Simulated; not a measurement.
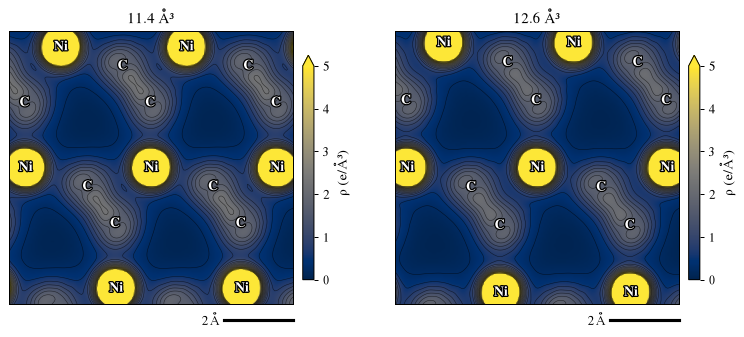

YNiC₂. The valence charge density (pseudo) of cells scaled evenly to different volumes (given per atom above each panel), on the (100) plane of each (indices in the axes of the cell below), at one length scale and on one colour scale.

A structure from a database of computed crystals, not necessarily the ambient phase; the program warned that a starting moment wasn't kept; spin-polarised, but the moments vanished.

Level of theory: Kohn-Sham DFT of a periodic cell, PBE, built-in PAW.

Core electrons are frozen (PAW), and the valence fields are smoothed inside the atomic spheres.

The largest cell:

```xyz
4
Lattice="3.6580 0.0000 0.0000 0.0000 2.2723 3.0306 0.0000 -2.2723 3.0306" Properties=species:S:1:pos:R:3 pbc="T T T"
Y     0.0000    0.0000    0.0190
Ni    1.8290    0.0000    3.7181
C     1.8290   -0.6936    1.8378
C     1.8290    0.6936    1.8378
```

| volume (Å³/atom) | C–C contact in the plane (Å) | ρ at its midpoint (e/Å³) | pressure (GPa) | 
| --- | --- | --- | --- |
| 11.38 | 1.341 | 2.259 | 15.5 | 
| 12.35 | 1.378 | ? | ? | 
| 12.60 | 1.387 | 2.060 | −4.8 | 

Estimate the missing row, and compare with the calculation.

Answer. Over the known rows ln ρ falls by 2.00 per Å of C–C distance (the line through the two), which gives 2.098 e/Å³ at 1.378 Å; the calculation gives 2.097 e/Å³. For the pressure, a straight line in volume between the neighbouring rows gives −0.6 GPa; the calculation gives −1.5, lower because pressure rises ever faster on compression.

Time and hardware: 3 timed runs behind this (PBE single point; inputs of 4 atoms) took 35 to 50 s of wall time each, on one thread of Intel Xeon at 2.3 GHz. Launch command: `dft run input.yaml --threads 1 --pin off --max-ram 3584MiB --backend cpu --events-out ev --progress --plain --runs-dir out`. The hosts were shared, so the times are rough. The program was a development build.
